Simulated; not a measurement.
## Energy of TiZn$_{3}$ along an even scaling of the cell

System: TiZn$_{3}$ (Pm-3m, 4 atoms in the cell).
Method: DFT PBEsol, scalar-relativistic, plane waves, PAW, no spin polarisation.

The 5 runs differ only in the geometry, by an even scaling of the cell at fixed fractional positions. The structure derives from an entry of the Crystallography Open Database.

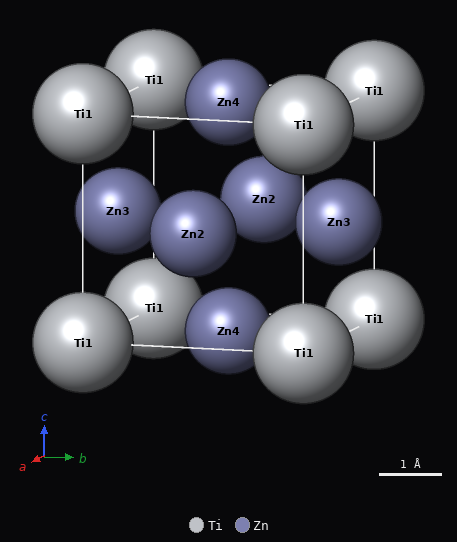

Figure 1. The structure of run 3 (spheres-only view of the cell of the calculation, seen slightly off an axis; atoms are numbered from 1 in the order of the input). An atom can appear more than once, as a periodic image.

### Input of run 3
```yaml
crystal:
  lattice:
    - [3.776476289, 0.0, 0.0]
    - [0.0, 3.776476289, 0.0]
    - [0.0, 0.0, 3.776476289]
  atoms:
    - { symbol: Ti, position: [0.0, 0.0, 0.0] }
    - { symbol: Zn, position: [0.0, 0.5, 0.5] }
    - { symbol: Zn, position: [0.5, 0.0, 0.5] }
    - { symbol: Zn, position: [0.5, 0.5, 0.0] }
basis:
  ecutwfc: 420
kpoints:
  mp_grid: { grid: [10, 10, 10] }
hamiltonian:
  xc: pbesol
scf:
  occupations: { method: gaussian, width: 0.1 }
output:
  forces: true
  stress: true
  eigenvalues: true
```

Command:
```bash
dft run input.yaml --threads 1 --pin off --max-ram 2560MiB --backend cpu --events-out ev --progress --plain --runs-dir out
```

Run 2 differs from it as follows:
```diff
-    - [3.776476289, 0.0, 0.0]
-    - [0.0, 3.776476289, 0.0]
-    - [0.0, 0.0, 3.776476289]
+    - [3.7358658697, 0.0, 0.0]
+    - [0.0, 3.7358658697, 0.0]
+    - [0.0, 0.0, 3.7358658697]
```

### Results, with one run withheld

| run | volume per atom (Å³) | free energy per atom, from the lowest run given (meV) | pressure (GPa) |
| --- | --- | --- | --- |
| 1 | 12.605 | 88.60 | 19.66 |
| 2 | 13.035 | ? | ? |
| 3 | 13.465 | 15.76 | 8.16 |
| 4 | 13.895 | 0.00 | 3.72 |
| 5 | 15.184 | 11.81 | −5.85 |

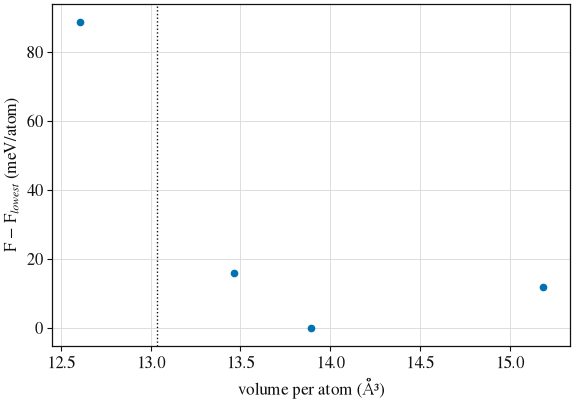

Figure 2. Free energy per atom of the runs given; the dotted line marks run 2.

Fit the runs given and predict run 2.

A quadratic polynomial in V^(−2/3) (the Birch–Murnaghan form), fitted to the 4 runs given, misses them by at most 0.14 meV per atom. With x = V^(−2/3) − 0.17435 Å⁻², it reads F = 4.4157 + 3966 x + 4.1041e+05 x² (meV per atom). At run 2 it gives 44.76 meV per atom, and the run itself gives 44.49. The slope of the fit gives a pressure −dF/dV of 13.39 GPa there, and the run prints 13.42 GPa. The fit has its minimum at 14.328 Å³ per atom, where V d²F/dV² gives 117 GPa: the bulk modulus at this level, since symmetry fixes the shape and the positions.

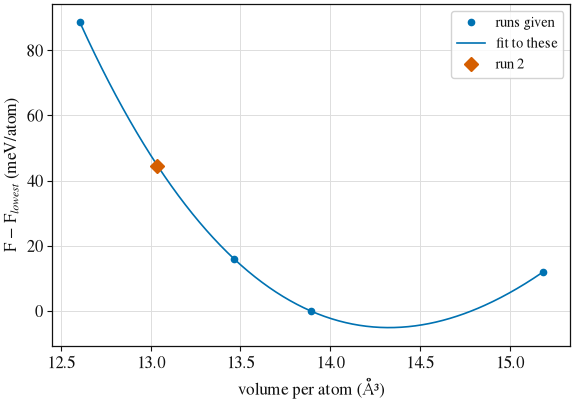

Figure 3. The fit and the withheld run.

### Output, shortened to warnings, some set-up lines, iterations and results (run 2)
```
Basis set: ecut = 420 eV, 1021 PW (Γ), exchange–correlation on 50×50×50 points (8 copies of the dense FFT grid, shifted against one another)
Symmetry: 48 space group operations
k-points: 56 of 1000
Initial density: superposition of atomic densities (neutral atoms: chi_scale 0, normalization atom), corrected by the library's trained network
[...]
SCF iter   1: F=—  HF=-12317.302883 eV  |F-HF|=—  |Δ(HF+E_count)|=         —  Δρ=1.31e-2  dr2=1.43e-1  ethr=1.77e-3  ⟨swp⟩=5.5  Hψ=7195  notcnv=0
SCF iter   2: F=—  HF=-12317.283657 eV  |F-HF|=—  |Δ(HF+E_count)|=   1.92e-2  Δρ=6.48e-3  dr2=4.49e-2  ethr=2.97e-4  ⟨swp⟩=2.0  Hψ=2303  notcnv=0  defer=22
SCF iter   3: F=—  HF=-12317.277332 eV  |F-HF|=—  |Δ(HF+E_count)|=   6.32e-3  Δρ=2.81e-3  dr2=2.70e-3  ethr=9.36e-5  ⟨swp⟩=2.8  Hψ=2833  notcnv=0  defer=22
SCF iter   4: F=—  HF=-12317.275613 eV  |F-HF|=—  |Δ(HF+E_count)|=   1.72e-3  Δρ=7.88e-4  dr2=4.60e-4  ethr=5.62e-6  ⟨swp⟩=2.0  Hψ=2600  notcnv=0  defer=22
SCF iter   5: F=—  HF=-12317.275489 eV  |F-HF|=—  |Δ(HF+E_count)|=   1.24e-4  Δρ=1.99e-4  dr2=3.43e-5  ethr=9.58e-7  ⟨swp⟩=2.2  Hψ=2738  notcnv=0  defer=22
SCF iter   6: F=—  HF=-12317.275479 eV  |F-HF|=—  |Δ(HF+E_count)|=   9.65e-6  Δρ=6.00e-5  dr2=1.68e-6  ethr=7.16e-8  ⟨swp⟩=2.1  Hψ=2690  notcnv=0  defer=22
SCF iter   7: F=-12317.275479 eV  HF=-12317.275479 eV  |F-HF|=9.56e-9  |Δ(HF+E_count)|=   4.85e-7  Δρ=9.16e-6  dr2=2.53e-8  ethr=2.08e-10  ⟨swp⟩=6.1  Hψ=7988  notcnv=0
SCF 1 converged in 7 iterations: F = -12317.275479 eV  dr2 = 2.53e-8
SCF converged after 7 iterations
Free energy (F): -12317.275479 eV
Harris-Foulkes:  -12317.275479 eV  (|F-HF|=9.56e-9)
Internal energy: -12317.257754 eV  (E = F + TS)
E sigma→0 (E₀):  -12317.266616 eV
Entropy (-TS):   -0.017724 eV (-4.431 meV/atom)
Fermi energy:    13.954889 eV
--- Per-component energies (eV) ---
  E_band       = 118.098325
  E_kinetic    = 675.848160
  E_local      = -4930.343392  (includes V_loc(G=0)·N_el)
  E_nonlocal   = 1837.228199
  E_hartree    = 2076.925381
  E_xc         = -512.867672
  E_vxc        = -290.747145  (∫ρ·V_xc dr)
  E_paw        = -6377.029902  (= ΣΔE_a)
  E_vpaw       = -1327.735398  (= ΣTr[D̂ρ^β])
  E_aug_tail   = -0.001120  (compensation charges beyond the density's cutoff)
  E_ewald      = -5089.548858
  E_core_change = 2.531449  (= ΣΔE_core)
  E_smearing   = -0.017724  (= −TS)
  E_closure    = -0.000000  (closes the sum)
  Σ components = -12317.275479   (vs F -12317.275479, Δ=0.00e0)
--- Forces (eV/Å), atoms counted from 1 ---
  atom   1  Ti     0.00000000     0.00000000     0.00000000
  atom   2  Zn     0.00000000     0.00000000     0.00000000
  atom   3  Zn     0.00000000    -0.00000000    -0.00000000
  atom   4  Zn     0.00000000     0.00000000    -0.00000000
  max |Σ_I F_I| component: 5.90e-29 eV/Å
--- Stress (GPa, compression-positive) ---
       13.415407      -0.000000       0.000000
        0.000000      13.415407      -0.000000
       -0.000000      -0.000000      13.415407
  P = ⅓ Tr σ = 13.4154 GPa (134.154 kbar)
```

Run times: 5 timed runs behind this (PBEsol single point; inputs of 4 atoms) took 5.2 to 8.7 s of wall time each (median 7.4 s), on one thread of Arm Neoverse V1 or Arm Neoverse V2. The hosts were shared with other jobs. The program was a development build.
